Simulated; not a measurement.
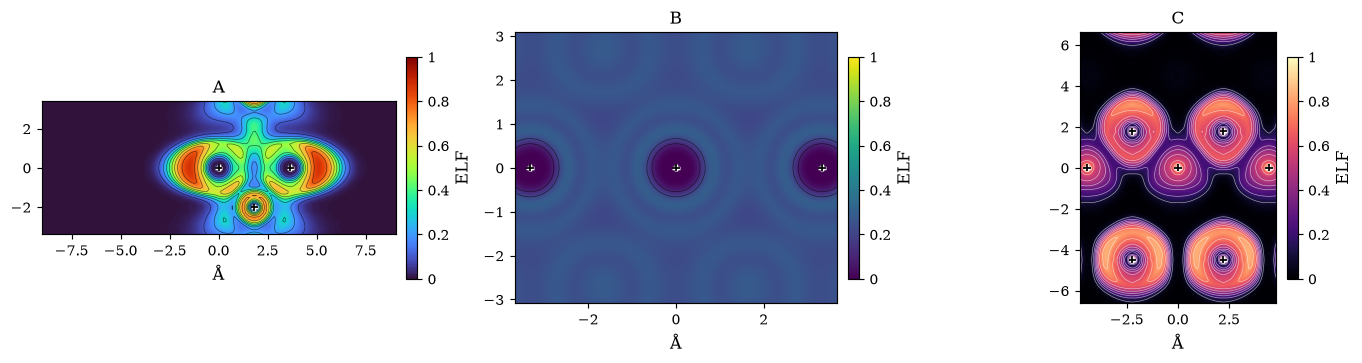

The ELF of 3 systems, each on a plane through atoms (crosses mark nuclei in the plane).

All numbers below come from an electronic-structure code, DFT PBE+D3(BJ), scalar-relativistic, plane waves, PAW.

System 1: HgI2, the (010) plane of the conventional cell. Space group P4₂/nmc; changed on purpose from its base cell (volume × 1.03, shape and atoms relaxed).

```
CELL_PARAMETERS angstrom
4.44782 0.00000 0.00000
0.00000 4.44782 0.00000
0.00000 0.00000 12.52977
ATOMIC_POSITIONS crystal
Hg 0.50000 0.50000 0.00000
Hg 0.00000 0.00000 0.50000
I 0.50000 0.00000 0.14149
I 0.50000 0.00000 0.64149
I 0.00000 0.50000 0.35851
I 0.00000 0.50000 0.85851
```

System 2: Te2W, the (110) plane of the conventional cell. Space group P-6m2; a cell that goes back to a database of computed crystals (as listed there, or changed since), not necessarily the ambient phase.

```cif
data_structure
_symmetry_space_group_name_H-M 'P 1'
_symmetry_Int_Tables_number 1
_cell_length_a 3.5093
_cell_length_b 3.5093
_cell_length_c 17.3504
_cell_angle_alpha 90.000
_cell_angle_beta 90.000
_cell_angle_gamma 120.000
_cell_volume 185.04
loop_
_atom_site_label
_atom_site_type_symbol
_atom_site_fract_x
_atom_site_fract_y
_atom_site_fract_z
_atom_site_occupancy
Te1 Te 0.33333 0.66667 0.89485 1
Te2 Te 0.33333 0.66667 0.10515 1
W1 W 0.00000 0.00000 0.00000 1
```

System 3: In, the (100) plane of the conventional cell. Space group P6₃/mmc; a cell that goes back to a database of computed crystals (as listed there, or changed since), not necessarily the ambient phase.

> Which map belongs to which system?

Panel A is system 2, Te2W: the plane holds Te and W. Te–W (2.73 Å): the ELF peaks at about 0.65 between the atoms. Panel B is system 3, In: the plane holds In. In–In (3.33 Å): the ELF is about 0.25 at the midpoint; no shared electron pair shows on this line. Panel C is system 1, HgI2: the plane holds Hg and I. Hg–I (2.84 Å): the ELF is about 0.40 at the midpoint and 0.20 at its lowest between the atoms.

Wall time of the runs: PBE+D3(BJ) single point (2 atoms), 31 s on one thread of Intel Xeon Platinum 8259CL (Skylake/Cascade Lake); PBE+D3(BJ) cell relaxation (3 atoms), 69 s on one thread of Intel Xeon Platinum 8375C (Ice Lake); PBE+D3(BJ) fixed-volume relaxation (6 atoms), 2.2 min on one thread of Intel Xeon Platinum 8375C (Ice Lake). Launch command: `dft run input.yaml --threads 1 --pin off --max-ram 2560MiB --backend cpu --events-out ev --progress --plain --runs-dir out`. Each time covers all that its run computed. The hosts were shared, so the times are rough. The program was a development build.
